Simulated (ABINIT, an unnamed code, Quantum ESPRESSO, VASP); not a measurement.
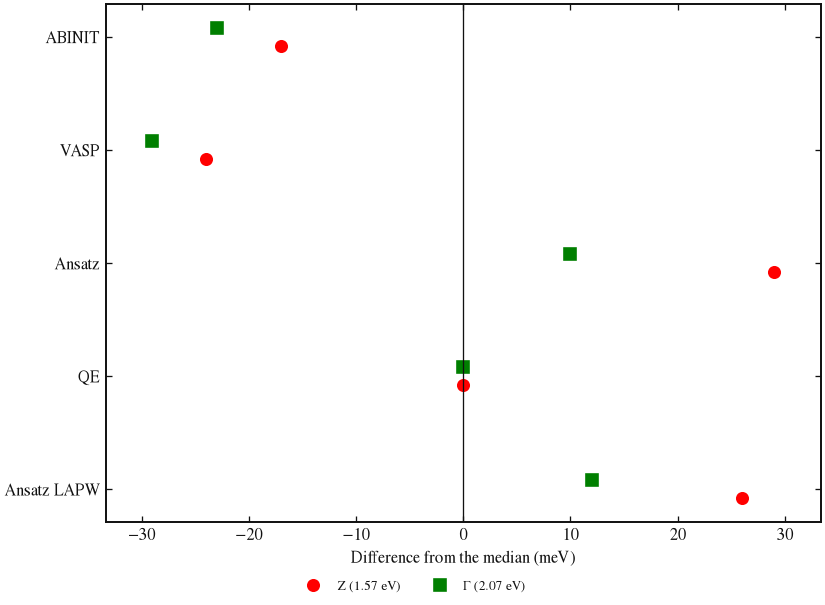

Lowest conduction level at each named k point, counted from the valence-band top at Γ, for SnO, space group P4/nmm, 4 atoms in the cell; a = 3.814 Å, c = 4.887 Å (tetragonal axes). Five runs by four programs used LDA (no spin polarisation, no spin-orbit coupling) on the same cell and 7×7×6 k mesh. The plot shows each result less the median of the plane-wave and all-electron runs, which the legend gives. The smallest gap over all k points computed is less than these values: 0.21 eV in the unnamed code.

Question: What spread should one expect between these programs?

Answer: The plane-wave and all-electron programs (unnamed code, Quantum ESPRESSO, ABINIT, VASP and unnamed-code LAPW) agree within 53 meV at these points.

| program | kind | valence electrons | Z (eV) | Γ (eV) |
| --- | --- | --- | --- | --- |
| unnamed-code LAPW | all-electron | – | 1.594 | 2.079 |
| Quantum ESPRESSO | plane waves | 40 | 1.568 | 2.067 |
| unnamed code | plane waves | 40 | 1.597 | 2.077 |
| VASP | plane waves | 40 | 1.544 | 2.038 |
| ABINIT | plane waves | 40 | 1.551 | 2.044 |

Settings. all-electron LAPW, Fermi-Dirac smearing of 0.05 eV (unnamed code). GBRV 1.5 LDA, 925 eV cutoff, Fermi-Dirac smearing of 0.05 eV (Quantum ESPRESSO). Unnamed-code PAW, 420 eV cutoff, Fermi-Dirac smearing of 0.05 eV (unnamed code). VASP PAW LDA potentials, release 54 (Sn_d, O), 520 eV cutoff, Gaussian smearing of 0.1 eV (VASP). JTH PAW LDA v2.0, 626 eV cutoff, Fermi-Dirac smearing of 0.05 eV (ABINIT 10.8.3 (patched build)).

LDA, GGA and most meta-GGA functionals understate gaps. The usual form of SnO is litharge (tetragonal). The unnamed code: the PAW data sets were made with another functional.

Wall time of the runs with 4 atoms in the input: LDA single point in the unnamed code, 17 s on 2 threads; LDA band structure in the unnamed code, 18 s on 2 threads. The times give a sense of scale. The hosts were shared, and the unnamed code was a development build. The version of Quantum ESPRESSO was 7.5.
